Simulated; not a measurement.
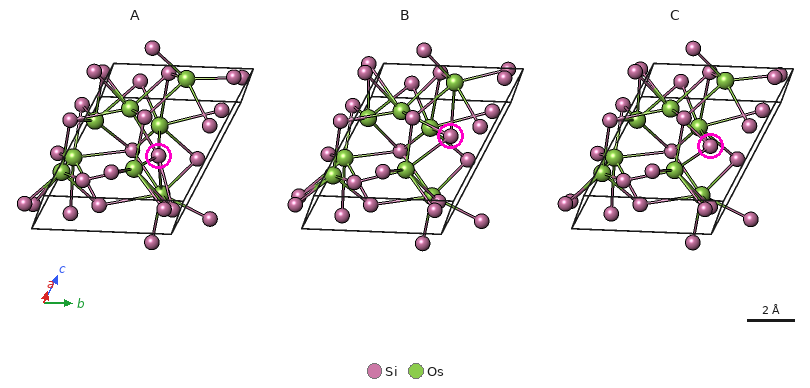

3 geometries from a converged minimum-energy path of a defect cell of composition Si7Os8 with a Si vacancy (15 atoms in the cell), shuffled. The picture is a ball-and-stick view of the reduced simulation cell (origin moved), seen from a free direction. The moving atom is ringed, with any periodic copies. Lengths and directions refer to the drawn axes. Bonds to atoms that aren't drawn are left out.

Method: DFT PBE, scalar-relativistic, plane waves, PAW. Settings: plane-wave cutoff 420 eV; k-point mesh 4 × 4 × 4; Gaussian smearing 0.05 eV; 3 movable images; climbing image; force threshold 0.05 eV/Å; iteration limit 60.

### One of them is the converged climbing image. Which?

A. In order along the path, whose images run from 0 to 4: B (image 0, 0.00 eV), C (image 1, +0.60 eV), A (image 2, +0.87 eV). It is a vacancy jump: a nearby atom moves into the empty site and leaves its own site empty. A Si atom travels furthest, 2.83 Å from end to end, along [0 −2 −1], on a path that bends up to 0.46 Å away from the straight line. At the highest image its nearest neighbour (Os) is 2.33 Å away, against 2.41 Å at the start, and the surrounding atoms stand up to 0.34 Å off the mean of their end positions.

Limits of the set-up: the periodic images lie only 6.8 Å apart, so the values are limited by the cell's size.

The run took 8.1 min on 4 threads of Arm Neoverse V1, with other jobs on the host, peak memory 2.4 GiB.
